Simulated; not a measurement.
System: interstitial (added Cu) in ZnO.

Structure:
```yaml
crystal:
  lattice:
    - [5.60850, 0.00000, 0.00000]
    - [0.00000, 5.60850, 0.00000]
    - [0.00000, 0.00000, 3.27910]
  atoms:
    - { symbol: Zn, position: [0.18170, 0.18170, 0.50000] }
    - { symbol: Zn, position: [0.81830, 0.81830, 0.50000] }
    - { symbol: Zn, position: [0.68170, 0.31830, 0.00000] }
    - { symbol: Zn, position: [0.31830, 0.68170, 0.00000] }
    - { symbol: O, position: [0.81840, 0.18160, 0.50000] }
    - { symbol: O, position: [0.18160, 0.81840, 0.50000] }
    - { symbol: O, position: [0.68160, 0.68160, 0.00000] }
    - { symbol: O, position: [0.31840, 0.31840, 0.00000] }
```

Calculation: charge states of a point defect in a periodic supercell, each relaxed, energies over the elements' standard states with the Fermi level at the host's valence band top, point-charge and potential alignment terms added, no band filling term, levels over that top; plane waves with PAW datasets; energies extrapolated to zero smearing. Level: PBE, allowed.

```json
{"setting": "host atoms in supercell", "value": "32"}
{"setting": "wave cutoff", "value": "420 eV"}
{"setting": "k mesh", "value": "2×2×2"}
{"setting": "occupations", "value": "Gaussian"}
{"setting": "smearing width", "value": "0.01 eV"}
{"setting": "k shift", "value": "(0, 0, 0) (mesh steps)"}
{"setting": "start displacement", "value": "0 Å"}
{"setting": "defect kind", "value": "interstitial"}
{"setting": "removed element", "value": "none"}
{"setting": "added element", "value": "Cu"}
{"setting": "defect place", "value": "(0, 0.5, 0.25) (fraction of the host cell vector)"}
{"setting": "host gap", "value": "0.759 eV"}
{"setting": "static dielectric xx yy zz", "value": "(10.57, 10.57, 9.4)"}
```

Predict the formation energy of each charge state against the Fermi level.

Of the charges run, +1 is the lowest at every Fermi level in the gap, so no transition level between them lies inside it. Of the charges run, the lowest is +1 at the valence band top, +1 at mid-gap and +1 at the conduction band bottom, 0.76 eV higher. With the Fermi level at mid-gap the formation energy is 1.4 eV against the elements' standard states.

```
charge  formation energy with the Fermi level at the valence band top (eV)
    +1                                                                1.07
     0                                                                2.92
```

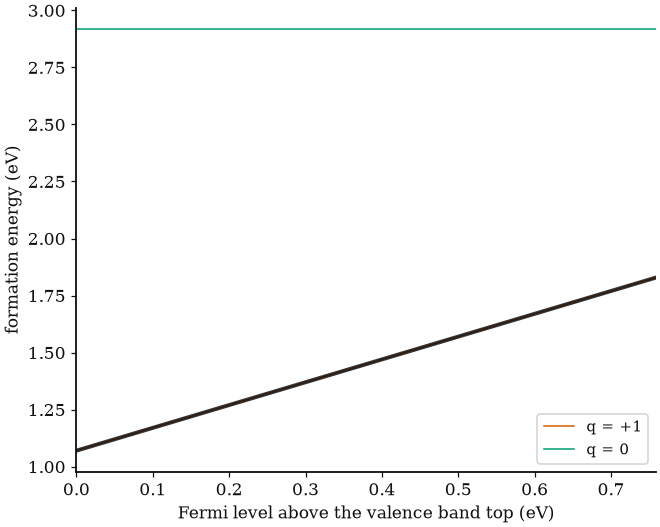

The thick line follows the lowest charge state; the axis spans the host's computed gap.

Limits of the calculation: charged cell in a neutralising background; coarse k mesh; fractional moment from partly filled bands; narrow smearing for a metal; potential alignment in doubt; small supercell; starting moments lost; symmetry that the supercell leaves at the site kept.

Wall time of the runs: PBE single point (32 atoms), 5.8 s on 4 threads of Intel Xeon Platinum 8259CL (Skylake/Cascade Lake); PBE relaxation (2 runs, 33 atoms), 55 to 58 s each on 4 threads of Intel Xeon 6975P-C (Granite Rapids). Launch command: `dft run input.yaml --threads 4 --pin off --max-ram 10240MiB --backend cpu --events-out ev --progress --plain --runs-dir out`. This isn't a like-for-like benchmark. The machines were shared, and the program was a development build.
